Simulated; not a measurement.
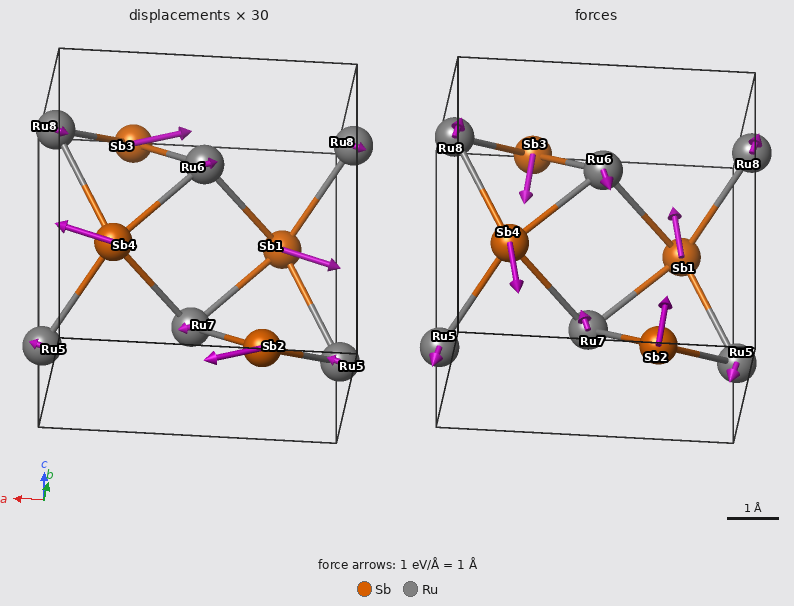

Left: a crystal of SbRu (set up in Pnma) in its unrelaxed database cell, with purple arrows for the displacements applied to it (without the part that the change of the cell carries along). Right: the displaced structure with the computed forces. Besides, the cell is strained by +6.4 % along b, −0.2 % along a, −5.0 % along c (volume +1.0 %). A ball-and-stick model of the cell of the calculation, seen from a free direction.

Method: DFT PBE, scalar-relativistic, plane waves, PAW. Set-up: plane-wave cutoff 420 eV; k-point mesh 6 × 10 × 6; occupations gaussian; smearing width 0.1 eV; no spin polarisation.

Q: Describe the distortion and the response.

A: Atoms are displaced by up to 0.04 Å (root mean square over those that move 0.03 Å) relative to the cell: Ru8 0.01 Å along [−3 0 −1], Sb1 0.04 Å along [−3 0 −1]. No relaxation follows. Energy change: +34.5 meV per atom. Pressure: 5.9 GPa before, 5.4 GPa after. The principal stresses (compression positive) are 13.4 GPa along c, 3.5 GPa along a, −0.6 GPa along b. The largest forces, 1.2 eV/Å, act on Sb1, Sb2, Sb3 and Sb4; on Sb1 it points roughly along +c. The forces point partly back along the displacements (cosine −0.39). Some distances before and after: Ru–Sb 2.737 → 2.591 Å, Ru–Sb 2.680 → 2.774 Å, Ru–Sb 2.614 → 2.575 Å, Ru–Sb 2.631 → 2.670 Å. The space group stays Pnma (No. 62).

Time and hardware: of two timed runs behind this (PBE single point; inputs of 8 atoms), the shorter took 71 s of wall time and the longer 75 s, on one thread of Arm Neoverse V2. Launch command: `dft run input.yaml --threads 1 --pin off --max-ram 2560MiB --backend cpu --events-out ev --progress --plain --runs-dir out`. The hosts were shared, and the program was a development build.
